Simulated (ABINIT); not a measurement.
## Geometry relaxation of MgSe (part 1 of 2)

The run: geometry relaxation of MgSe (4 atoms in the cell). Method and program: Kohn-Sham DFT of a periodic cell, PBEsol, JTH PAW PBE v2.0, no spin polarisation (ABINIT 10.8.3).

The structure derives from a Materials Project entry.

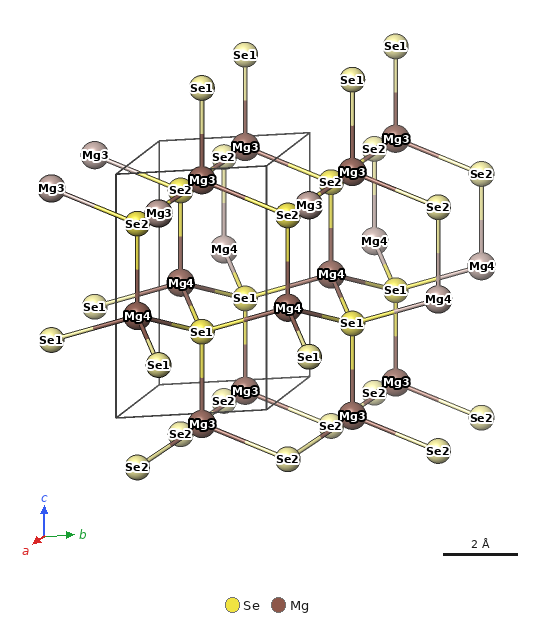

Fig. 1: The input geometry (ball-and-stick view of the cell of the calculation, repeated 2 × 2 × 1, seen slightly off an axis; neighbours outside the cell are drawn fainter; atoms are numbered from 1 in the order of the input). An atom can appear more than once, as a periodic image. Near neighbours in the periodic cell (some may lie outside the picture): Se has 4 Mg at 2.57 to 2.58 Å; Mg has 4 Se at 2.57 to 2.58 Å.

Results in brief

```json
{"quantity": "outcome", "value": "converged"}
{"quantity": "space group (tolerance 0.01 Å)", "value": "P6₃mc (186)"}
{"quantity": "electrons treated", "value": "32"}
{"quantity": "free energy", "value": "−3978.8640 eV"}
{"quantity": "Fermi energy", "value": "1.376 eV"}
{"quantity": "gap on the k-point mesh", "value": "2.54 eV"}
{"quantity": "pressure", "value": "0.02 GPa"}
{"quantity": "final volume", "value": "104.73 Å³"}
{"quantity": "largest force (length of the vector) at the end", "value": "0.006 eV/Å"}
{"quantity": "final cell", "value": "a = 4.216 Å, b = 4.216 Å, c = 6.804 Å, α = 90.00°, β = 90.00°, γ = 120.00°"}
{"quantity": "hardware", "value": "1 thread of Arm Neoverse V2, 24 GiB of memory available, shared host"}
{"quantity": "wall time", "value": "2.3 min"}
{"quantity": "peak memory", "value": "0.17 GiB"}
```

Input
```
# Pseudopotentials
pp_dirpath "./"
pseudos "Se.GGA_PBE-JTH.xml, Mg.GGA_PBE-JTH.xml"

# Structure
acell 3*1.0
rprim
     7.9774168772     0.0000000000     0.0000000000
    -3.9887084387     6.9086456723     0.0000000000
     0.0000000000     0.0000000000    12.8817297676
ntypat 2
znucl 34 12
natom 4
typat 1 1 2 2
xred
     0.3333333333     0.6666666667     0.3766877600
     0.6666666667     0.3333333333     0.8766877600
     0.3333333333     0.6666666667     0.9983122400
     0.6666666667     0.3333333333     0.4983122400
chkprim 0
chksymtnons 0
tolsym 1.0e-6

# Plane-wave basis
ecut 19.0
pawecutdg 38.0
pawxcdev 0

# k points
kptopt 1
ngkpt 7 7 4
nshiftk 1
shiftk 0.0 0.0 0.0

# Exchange and correlation
ixc -116133

# Bands and occupations
nband 20
occopt 3
tsmear 0.00183747

# SCF cycle
nstep 100
tolvrs 1.0e-9

# Output
iomode 3
prtwf 0
prtden 0
prteig 0
prtebands 0
enunit 1

# Relaxation
ionmov 2
ntime 60
tolmxf 0.0002
optcell 2
dilatmx 1.08
ecutsm 0.5
```

Launched with:
```bash
abinit run.abi > log 2>&1
```

What the program printed
```
.Version 10.8.3 of ABINIT
 Symmetries : space group P6_3 m c (#186); Bravais hP (primitive hexag.)
================================================================================
 Values of the parameters that define the memory need of the present run
     intxc =       0    ionmov =       2      iscf =      17    lmnmax =       8
     lnmax =       4     mgfft =      60  mpssoang =       2    mqgrid =    3861
     natom =       4  nloc_mem =       2    nspden =       1   nspinor =       1
    nsppol =       1      nsym =      12    n1xccc =       1    ntypat =       2
    occopt =       3   xclevel =       2
       mpw =        3580          nfft =       77760          nkpt =          24
 PAW method is used; the additional fine FFT grid is defined by:
   mgfftf=        80    nfftf =    184320
================================================================================
================================================================================

--------------------------------------------------------------------------------
------------- Echo of variables that govern the present computation ------------
--------------------------------------------------------------------------------
 -outvars: echo values of preprocessed input variables --------
            acell      1.0000000000E+00  1.0000000000E+00  1.0000000000E+00 Bohr
              amu      7.89600000E+01  2.43050000E+01
          chkprim           0
      chksymtnons           0
          dilatmx      1.08000000E+00
             ecut      1.90000000E+01 Hartree
           ecutsm      5.00000000E-01 Hartree
           enunit           1
           ionmov           2
              ixc     -116133
         kptrlatt        7    0    0      0    7    0      0    0    4
          kptrlen      5.15269191E+01
            natom           4
            nband          20
            ngfft          36      36      60
          ngfftdg          48      48      80
             nkpt          24
            nstep         100
             nsym          12
            ntime          60
           ntypat           2
           occopt           3
          optcell           2
        pawecutdg      3.80000000E+01 Hartree
         pawxcdev           0
           prtden           0
        prtebands           0
           prteig           0
            prtwf           0
            rprim      7.9774168772E+00  0.0000000000E+00  0.0000000000E+00
                      -3.9887084387E+00  6.9086456723E+00  0.0000000000E+00
                       0.0000000000E+00  0.0000000000E+00  1.2881729768E+01
          spgroup         186
           tolmxf      2.00000000E-04
           tolsym      1.00000000E-06
           tolvrs      1.00000000E-09
           tsmear      1.83747000E-03 Hartree
            typat      1  1  2  2
           useylm           1
           xangst     -3.5279266740E-11  2.4372652303E+00  2.5677741682E+00
                       2.1107336052E+00  1.2186326152E+00  5.9761330809E+00
                      -3.5279266740E-11  2.4372652303E+00  6.8052128417E+00
                       2.1107336052E+00  1.2186326152E+00  3.3968539290E+00
            xcart     -6.6668152062E-11  4.6057637815E+00  4.8523899311E+00
                       3.9887084386E+00  2.3028818908E+00  1.1293254815E+01
                      -6.6668152062E-11  4.6057637815E+00  1.2859988499E+01
                       3.9887084386E+00  2.3028818908E+00  6.4191236156E+00
             xred      3.3333333333E-01  6.6666666667E-01  3.7668776000E-01
                       6.6666666667E-01  3.3333333333E-01  8.7668776000E-01
                       3.3333333333E-01  6.6666666667E-01  9.9831224000E-01
                       6.6666666667E-01  3.3333333333E-01  4.9831224000E-01
            znucl       34.00000   12.00000

================================================================================

 chkinp: Checking input parameters for consistency.

================================================================================
== DATASET  1 ==================================================================

--- !DatasetInfo
iteration_state: {dtset: 1, }
dimensions: {natom: 4, nkpt: 24, mband: 20, nsppol: 1, nspinor: 1, nspden: 1, mpw: 3580, }
cutoff_energies: {ecut:  19.0, pawecutdg:  38.0, }
electrons: {nelect:   3.20000000E+01, charge:   0.00000000E+00, occopt:   3.00000000E+00, tsmear:   1.83747000E-03, }
meta: {optdriver: 0, ionmov: 2, optcell: 2, iscf: 17, paral_kgb: 0, }
...

 Real(R)+Recip(G) space primitive vectors, cartesian coordinates (Bohr,Bohr^-1):
 R(1)=  7.9774169  0.0000000  0.0000000  G(1)=  0.1253539  0.0723731  0.0000000
 R(2)= -3.9887084  6.9086457  0.0000000  G(2)=  0.0000000  0.1447462  0.0000000
 R(3)=  0.0000000  0.0000000 12.8817298  G(3)=  0.0000000  0.0000000  0.0776293
 Unit cell volume ucvol=  7.0995266E+02 bohr^3
 Angles (23,13,12)=  9.00000000E+01  9.00000000E+01  1.20000000E+02 degrees

 Coarse grid specifications (used for wave-functions):

 getcut: wavevector=  0.0000  0.0000  0.0000  ngfft=  36  36  60
         ecut(hartree)=     22.162   => boxcut(ratio)=   2.12948

 Fine grid specifications (used for densities):

 getcut: wavevector=  0.0000  0.0000  0.0000  ngfft=  48  48  80
         ecut(hartree)=     44.323   => boxcut(ratio)=   2.00770

--- Pseudopotential description ------------------------------------------------
- pspini: atom type   1  psp file is ./Se.GGA_PBE-JTH.xml
 Pseudopotential format is: paw10
 basis_size (lnmax)=  4 (lmn_size=  8), orbitals=   0   0   1   1
 Spheres core radius: rc_sph= 2.21132333
 Shapefunction is BESSEL type: shapef(r,l)=aa(1,l)*jl(q(1,l)*r)+aa(2,l)*jl(q(2,l)*r)
 Radius for shape functions =  2.00656599
 Compensation charge density is not taken into account in XC energy/potential

- pspini: atom type   2  psp file is ./Mg.GGA_PBE-JTH.xml
 Pseudopotential format is: paw10
 basis_size (lnmax)=  4 (lmn_size=  8), orbitals=   0   0   1   1
 Spheres core radius: rc_sph= 1.90157919
 Shapefunction is SIN type: shapef(r)=[sin(pi*r/rshp)/(pi*r/rshp)]**2
 Radius for shape functions =  1.70710089
 Compensation charge density is not taken into account in XC energy/potential

   2.73885222E+03                                ecore*ucvol(ha*bohr**3)
--------------------------------------------------------------------------------

================================================================================

=== [ionmov= 2] Broyden-Fletcher-Goldfarb-Shanno method (forces)
================================================================================

--- Iteration: ( 1/60) Internal Cycle: (1/1)
--------------------------------------------------------------------------------

---SELF-CONSISTENT-FIELD CONVERGENCE--------------------------------------------

--- !BeginCycle
iteration_state: {dtset: 1, itime: 1, icycle: 1, }
solver: {iscf: 17, nstep: 100, nline: 4, wfoptalg: 10, }
tolerances: {tolvrs: 1.00E-09, }
...

     iter   Etot(hartree)      deltaE(h)  residm     nres2
 ETOT  1  -144.96028587931    -1.450E+02 1.146E+01 3.358E+00
 ETOT  2  -146.22849162853    -1.268E+00 7.282E-03 1.418E+00
 ETOT  3  -146.22040416336     8.087E-03 1.561E-03 3.016E-01
 ETOT  4  -146.22032814348     7.602E-05 3.098E-04 3.830E-02
 ETOT  5  -146.22049799347    -1.698E-04 2.091E-04 2.194E-03
 ETOT  6  -146.22053885435    -4.086E-05 6.658E-05 1.446E-04
 ETOT  7  -146.22054131356    -2.459E-06 4.513E-05 2.613E-05
 ETOT  8  -146.22054212414    -8.106E-07 1.582E-05 1.852E-06
 ETOT  9  -146.22054214371    -1.957E-08 1.011E-05 1.107E-07
 ETOT 10  -146.22054214428    -5.668E-10 1.680E-05 2.657E-08
 ETOT 11  -146.22054214450    -2.181E-10 4.339E-06 1.080E-09
 ETOT 12  -146.22054214451    -1.256E-11 1.572E-05 8.799E-11

 At SCF step   12       nres2   =  8.80E-11 < tolvrs=  1.00E-09 =>converged.

 Cartesian components of stress tensor (hartree/bohr^3)
  sigma(1 1)=  6.09252179E-06  sigma(3 2)=  0.00000000E+00
  sigma(2 2)=  6.09252168E-06  sigma(3 1)=  0.00000000E+00
  sigma(3 3)=  7.85831407E-06  sigma(2 1)=  7.87410324E-14

--- !ResultsGS
iteration_state: {dtset: 1, itime: 1, icycle: 1, }
comment   : Summary of ground state results
lattice_vectors:
- [  7.9774169,   0.0000000,   0.0000000, ]
- [ -3.9887084,   6.9086457,   0.0000000, ]
- [  0.0000000,   0.0000000,  12.8817298, ]
lattice_lengths: [   7.97742,    7.97742,   12.88173, ]
lattice_angles: [ 90.000,  90.000, 120.000, ] # degrees, (23, 13, 12)
lattice_volume:   7.0995266E+02
convergence: {deltae: -1.256E-11, res2:  8.799E-11, residm:  1.572E-05, diffor: null, }
etotal    :  -1.46220542E+02
entropy   :   0.00000000E+00
fermie    :   4.93474612E-02
cartesian_stress_tensor: # hartree/bohr^3
- [  6.09252179E-06,   7.87410324E-14,   0.00000000E+00, ]
- [  7.87410324E-14,   6.09252168E-06,   0.00000000E+00, ]
- [  0.00000000E+00,   0.00000000E+00,   7.85831407E-06, ]
pressure_GPa:  -1.9657E-01
xred      :
- [  3.3333E-01,   6.6667E-01,   3.7669E-01, Se]
- [  6.6667E-01,   3.3333E-01,   8.7669E-01, Se]
- [  3.3333E-01,   6.6667E-01,   9.9831E-01, Mg]
- [  6.6667E-01,   3.3333E-01,   4.9831E-01, Mg]
cartesian_forces: # hartree/bohr
- [ -2.74245947E-29,   2.49683647E-28,   2.19398993E-04, ]
- [ -3.58629315E-29,  -3.69044610E-28,   2.19398993E-04, ]
- [  9.91504577E-29,  -6.02894659E-28,  -2.19398993E-04, ]
- [ -3.58629315E-29,   7.22255622E-28,  -2.19398993E-04, ]
force_length_stats: {min:   2.19398993E-04, max:   2.19398993E-04, mean:   2.19398993E-04, }
...

 Integrated electronic density in atomic spheres:
 ------------------------------------------------
 Atom  Sphere_radius  Integrated_density
    1        2.21132          4.04886492
    2        2.21132          4.04886492
    3        1.90158          8.21097176
    4        1.90158          8.21097176

---OUTPUT-----------------------------------------------------------------------

 Cartesian coordinates (xcart) [bohr]
 -6.66681520621859E-11  4.60576378153334E+00  4.85238993108257E+00
  3.98870843856667E+00  2.30288189076667E+00  1.12932548148826E+01
 -6.66681520621859E-11  4.60576378153334E+00  1.28599884993674E+01
  3.98870843856667E+00  2.30288189076667E+00  6.41912361556743E+00
 Reduced coordinates (xred)
  3.33333333333333E-01  6.66666666666667E-01  3.76687760000000E-01
  6.66666666666667E-01  3.33333333333333E-01  8.76687760000000E-01
  3.33333333333333E-01  6.66666666666667E-01  9.98312240000000E-01
  6.66666666666667E-01  3.33333333333333E-01  4.98312240000000E-01
 Cartesian forces (fcart) [Ha/bohr]; max,rms= 2.19399E-04 1.26670E-04 (free atoms)
 -2.74245946713121E-29  2.49683646824843E-28  2.19398993311385E-04
 -3.58629314932542E-29 -3.69044609698314E-28  2.19398993311385E-04
  9.91504576578205E-29 -6.02894659405853E-28 -2.19398993311385E-04
 -3.58629314932542E-29  7.22255622279323E-28 -2.19398993311385E-04
 Gradient of E wrt nuclear positions in reduced coordinates (gred)
  2.18777424381294E-28 -1.83436455827393E-27 -2.82623854312074E-03
  2.86093554960154E-28  2.40655166819423E-27 -2.82623854312074E-03
 -7.90964534301601E-28  4.56066784671774E-27  2.82623854312074E-03
  2.86093554960154E-28 -5.13285495663805E-27  2.82623854312074E-03
 Scale of Primitive Cell (acell) [bohr]
  1.00000000000000E+00  1.00000000000000E+00  1.00000000000000E+00
 Real space primitive translations (rprimd) [bohr]
  7.97741687720000E+00  0.00000000000000E+00  0.00000000000000E+00
 -3.98870843870000E+00  6.90864567230000E+00  0.00000000000000E+00
  0.00000000000000E+00  0.00000000000000E+00  1.28817297676000E+01
 Unitary Cell Volume (ucvol) [Bohr^3]=  7.09952660947530E+02
 Angles (23,13,12)= [degrees]
  9.00000000000000E+01  9.00000000000000E+01  1.20000000000385E+02
 Lengths [Bohr]
  7.97741687720000E+00  7.97741687730722E+00  1.28817297676000E+01
 Stress tensor in cartesian coordinates (strten) [Ha/bohr^3]
  6.09252178774243E-06  7.87410323874329E-14  0.00000000000000E+00
  7.87410323874329E-14  6.09252168368851E-06  0.00000000000000E+00
  0.00000000000000E+00  0.00000000000000E+00  7.85831407014003E-06
 Total energy (etotal) [Ha]= -1.46220542144508E+02

--- Iteration: ( 2/60) Internal Cycle: (1/1)
--------------------------------------------------------------------------------

---SELF-CONSISTENT-FIELD CONVERGENCE--------------------------------------------

--- !BeginCycle
iteration_state: {dtset: 1, itime: 2, icycle: 1, }
solver: {iscf: 17, nstep: 100, nline: 4, wfoptalg: 10, }
tolerances: {tolvrs: 1.00E-09, }
...

     iter   Etot(hartree)      deltaE(h)  residm     nres2
 ETOT  1  -146.22055326185    -1.462E+02 1.564E-05 1.052E-03
 ETOT  2  -146.22054640965     6.852E-06 1.046E-05 1.630E-04
 ETOT  3  -146.22054542657     9.831E-07 2.056E-06 2.910E-05
 ETOT  4  -146.22054526180     1.648E-07 7.406E-06 2.025E-06
 ETOT  5  -146.22054527408    -1.227E-08 1.387E-06 3.176E-07
 ETOT  6  -146.22054528129    -7.213E-09 5.090E-06 1.885E-08
 ETOT  7  -146.22054528193    -6.417E-10 9.222E-07 1.050E-09
 ETOT  8  -146.22054528197    -3.953E-11 3.412E-06 1.365E-10

 At SCF step    8       nres2   =  1.37E-10 < tolvrs=  1.00E-09 =>converged.

 Cartesian components of stress tensor (hartree/bohr^3)
  sigma(1 1)=  5.09721177E-06  sigma(3 2)=  0.00000000E+00
  sigma(2 2)=  5.09721167E-06  sigma(3 1)=  0.00000000E+00
  sigma(3 3)=  7.00069078E-06  sigma(2 1)=  7.88205707E-14
```
